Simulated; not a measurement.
System: TiO2, space group P3_121, 9 atoms in the cell.

Space group P3_121 (No. 152). a = 5.582 Å, b = 5.582 Å, c = 6.082 Å, α = 90.00°, β = 90.00°, γ = 120.00°
```csv
atom,site,symmetry,x,y,z
Ti,3a,.2.,0.4669,0.0000,0.3333
O,6c,1,0.5811,0.8514,0.1207
```

PBEsol, built-in PAW, no spin polarisation, no spin-orbit coupling, 6×6×5 k mesh, 420 eV cutoff, Fermi-Dirac smearing of 0.05 eV.

What will the band structure and density of states look like? The path is Γ–M–K–Γ–A–L–H–A|L–M|K–H.

A wide-gap semiconductor or insulator. The gap along this path is 3.54 eV and direct: both edges lie at A. At Γ the lowest conduction band lies only 0.05 eV higher. At M the top valence band lies only 0.03 eV lower. The top valence level at A is a single band, not degenerate (spin aside). The next level lies only 0.05 eV lower. The top valence band spans 0.4 eV and the lowest conduction band 0.8 eV. The direct gaps are 3.86 eV at M, 3.90 eV at Γ and 3.74 eV at K.

The PAW data sets were made with another functional. LDA, GGA and most meta-GGA functionals understate gaps. The usual form of TiO2 is rutile or anatase.

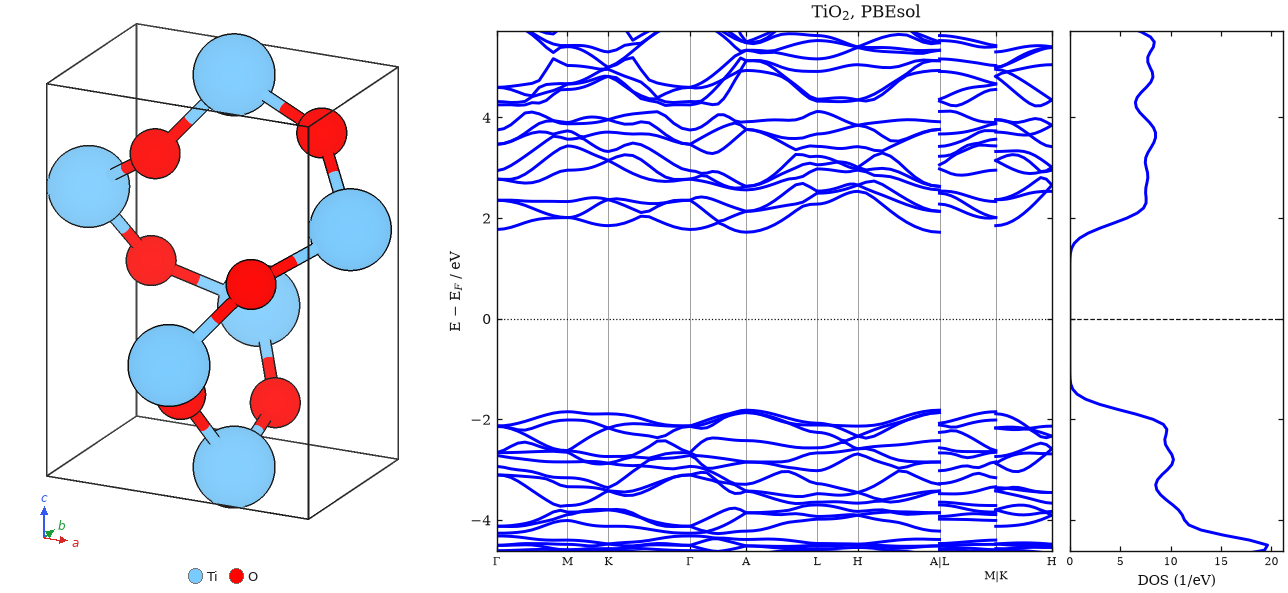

Band structure and density of states, beside the structure. Energies are counted from the Fermi level. The DOS curve is built from the levels of the k mesh with Gaussians 0.55 eV wide, which also blur the band edges; ripples of that width can come from the mesh.

Cost: the PBEsol band structure behind this (9 atoms in its input) needed 23 s of wall time on 4 threads of Arm Neoverse V1, with a peak memory of 0.79 GiB. Command: `dft run input.yaml --threads 4 --pin off --max-ram 11264MiB --backend cpu --events-out ev --progress --plain --runs-dir out`. The host was shared, and the program was a development build.
